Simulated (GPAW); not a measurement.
System: B, space group R-3m (No. 166), 12 atoms in the primitive cell.

```cif
data_structure
_symmetry_space_group_name_H-M 'P 1'
_symmetry_Int_Tables_number 1
_cell_length_a 5.0643
_cell_length_b 5.0643
_cell_length_c 5.0643
_cell_angle_alpha 58.096
_cell_angle_beta 58.096
_cell_angle_gamma 58.096
_cell_volume 87.83
loop_
_atom_site_label
_atom_site_type_symbol
_atom_site_fract_x
_atom_site_fract_y
_atom_site_fract_z
_atom_site_occupancy
B1 B 0.77882 0.77882 0.36940 1
B2 B 0.36940 0.77882 0.77882 1
B3 B 0.77882 0.36940 0.77882 1
B4 B 0.63060 0.22118 0.22118 1
B5 B 0.22118 0.22118 0.63060 1
B6 B 0.22118 0.63060 0.22118 1
B7 B 0.98981 0.98981 0.34639 1
B8 B 0.34639 0.98981 0.98981 1
B9 B 0.98981 0.34639 0.98981 1
B10 B 0.65361 0.01019 0.01019 1
B11 B 0.01019 0.01019 0.65361 1
B12 B 0.01019 0.65361 0.01019 1
```

Computed with GPAW 26.7.0: r2SCAN, GPAW PAW data sets (gpaw-data 1.2.1), no spin polarisation, no spin-orbit coupling, 5×5×5 k mesh, 800 eV cutoff.

Predict the main features of the band structure. The path is Γ–L–B1|B–Z–Γ–X|Q–F–P1–Z|L–P.

The bands leave a gap. The gap along this path is 1.52 eV and indirect, from the valence-band top at Z to the conduction-band bottom between L and P; the smallest direct gap is 1.95 eV, between Z and Γ. At F the lowest conduction band lies only 0.02 eV higher. The top valence level at Z is a single band, not degenerate (spin aside). The top valence band spans 2.2 eV and the lowest conduction band 1.3 eV. The direct gaps are 3.31 eV at P, 3.31 eV at P1 and 1.98 eV at Γ.

The PAW data sets were made with another functional. LDA, GGA and most meta-GGA functionals understate gaps. The cell is at −4 GPa in this functional. In reduced coordinates of the cell that was run, L is (0.5, 0, 0), B1 is (0.5, 0.243, −0.243), B is (0.757, 0.5, 0.243), Z is (0.5, 0.5, 0.5), X is (0.372, 0, −0.372), Q is (0.628, 0.372, 0), F is (0.5, 0.5, 0), P1 is (0.628, 0.628, 0.243) and P is (0.757, 0.372, 0.372).

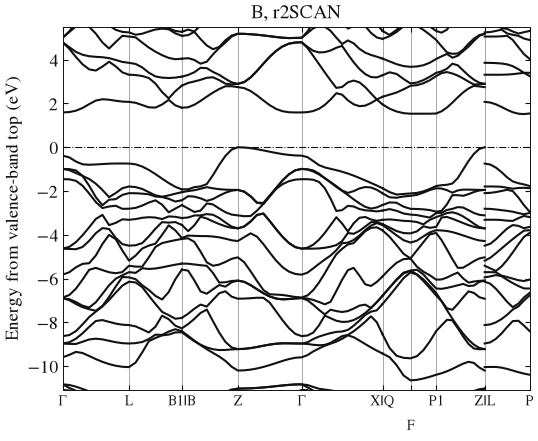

Band structure. Energies are counted from the top of the valence band.

The r2SCAN band structure behind this (12 atoms in its input) took 20 min of wall time on one thread of Arm Neoverse V1. The host was shared with other jobs.
